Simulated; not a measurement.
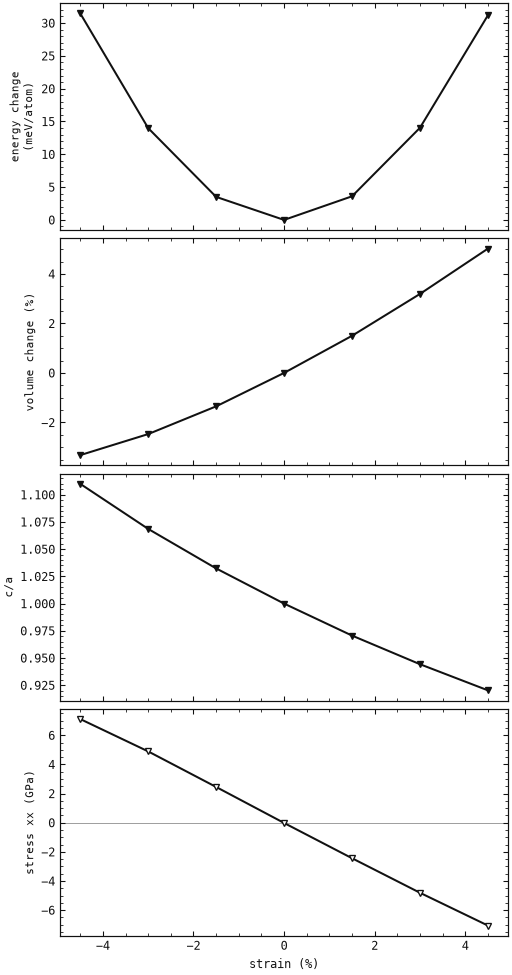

Plotted: energy change, volume change, c/a and stress xx against strain for MgRh, space group Pm-3m (No. 221).

The given structure:
```yaml
crystal:
  lattice:
    - [3.12228, 0.00000, 0.00000]
    - [0.00000, 3.12228, 0.00000]
    - [0.00000, 0.00000, 3.12228]
  atoms:
    - { symbol: Mg, position: [0.00000, 0.00000, 0.00000] }
    - { symbol: Rh, position: [0.50000, 0.50000, 0.50000] }
```

Calculation: energy, stress and cell of a relaxed crystal along a series of strains, atoms and what the cell freedom names relaxed within the symmetry; stress is positive in compression; plane waves with PAW datasets, Γ-centred k mesh; energies extrapolated to zero smearing. Level: PBE, no spin polarisation.

```json
{"setting": "wave cutoff", "value": "420 eV"}
{"setting": "k mesh", "value": "14×14×14"}
{"setting": "occupations", "value": "Gaussian"}
{"setting": "smearing width", "value": "0.1 eV"}
{"setting": "strain kind", "value": "biaxial in the ab plane"}
{"setting": "cell freedom", "value": "length and tilt of c free"}
```

The stress yy equals the stress xx.

Is the given structure stable along this path?

Yes: the energy rises on both sides of the starting structure, which is therefore a minimum along this path.

Read off the course of the volume change.

It rises from −3.32 % at strain −4.5 % to 5.02 % at 4.5 %.

The computed values:

```tsv
strain (%)	energy change (meV/atom)	volume change (%)	c/a	stress xx (GPa)
-4.5	31.47	-3.32	1.1100	7.11
-3.0	13.99	-2.47	1.0686	4.89
-1.5	3.51	-1.35	1.0323	2.45
0.0	0.00	0.00	1.0000	-0.02
1.5	3.60	1.50	0.9706	-2.44
3.0	14.04	3.19	0.9443	-4.81
4.5	31.18	5.02	0.9203	-7.06
```

Wall-clock times with 2 atoms in the input: PBE single point, 1.8 s; PBE cell relaxation (6 runs), 18 to 26 s each. They ran on one thread (processor not recorded). The times give a sense of scale, and aren't a controlled comparison. The program was a development build.
